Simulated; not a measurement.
ZnSe

Input

```
crystal:
  lattice:
    - [0.0, 2.6667078986, 3.2000494784]
    - [2.6667078986, 0.0, 3.2000494784]
    - [2.6667078986, 2.6667078986, 0.0]
  atoms:
    - { symbol: Zn, position: [0.0, 0.0, 0.0] }
    - { symbol: Se, position: [0.75, 0.75, 0.75] }
basis:
  ecutwfc: 500
kpoints:
  mp_grid: { grid: [10, 10, 10] }
hamiltonian:
  xc: r2scan
scf:
  occupations: { method: gaussian, width: 0.05 }
output:
  forces: true
  stress: true
  eigenvalues: true
  write_density: true
  write_potential: true
  elf: true
  volumetric_format: npy
```

Command:

```sh
dft run input.yaml --threads 1 --pin off --max-ram 2560MiB --backend cpu --events-out ev --progress --plain --runs-dir out
```

Below, planes, directions and counts refer to the conventional cell (a = 3.77 Å, b = 3.77 Å, c = 6.40 Å, α = 90.00°, β = 90.00°, γ = 90.00°).

Space group I-4m2.

All numbers below come from DFT r2SCAN, scalar-relativistic, plane waves, PAW.

In a PAW calculation such maps are meaningful between the atoms, not at the nuclei.

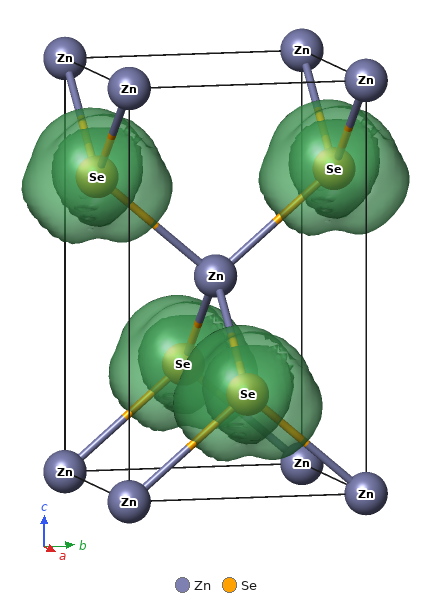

Figure 1. Isosurface of the electron localisation function at 0.75 (green), seen slightly off an axis. Core shells and regions of very low density are left out. Sticks mark near contacts.

Where are the electrons localised?

Answer. The ELF exceeds this value in two regions wrapped around Se (the valence shell of each), counted in one cell of 4 atoms. Regions shared between cells count once. Along the contacts the grid gives the following. Zn–Se (2.47 Å): the ELF is about 0.60 at the midpoint.

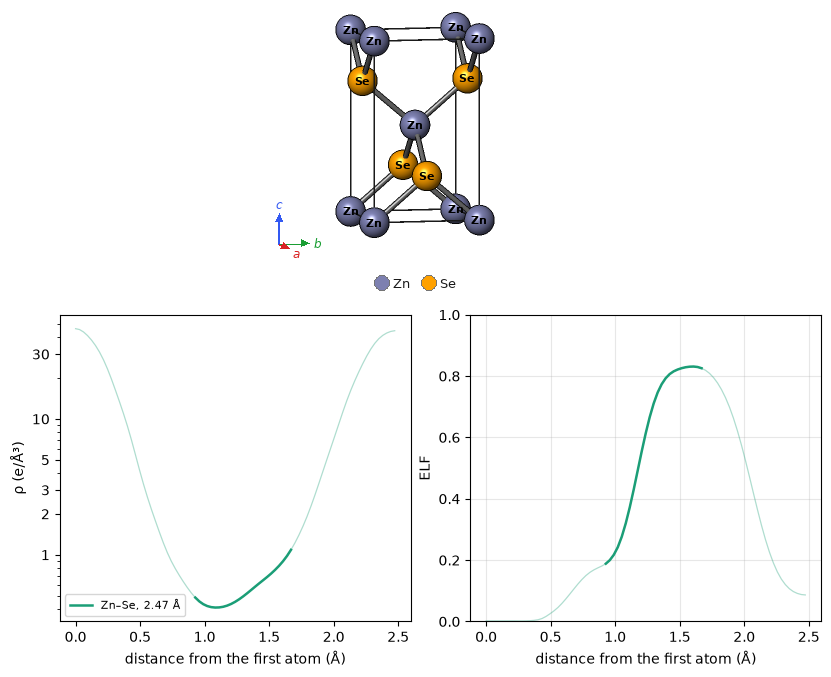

Figure 2. Valence charge density (pseudo) and electron localisation function along straight lines between neighbouring atoms. Thin, pale parts lie inside the atomic spheres. The structure is drawn too.

What can be read from the curves?

Answer. Zn–Se (2.47 Å): ρ at the midpoint is about 0.45 e/Å³; the ELF is about 0.60 at the midpoint.

Metal or insulator at this level of theory?

Answer. It is gapped, with a Kohn–Sham gap of 1.4 eV at the computed k-points, an upper bound to the gap of this method.

A run of the r2SCAN single point behind this (2 atoms in its input) took 22 s of wall time on one thread of Intel Xeon Platinum 8259CL (Skylake/Cascade Lake), with a peak memory of 0.6 GiB. The host was shared, so the time is rough. The program was a development build.
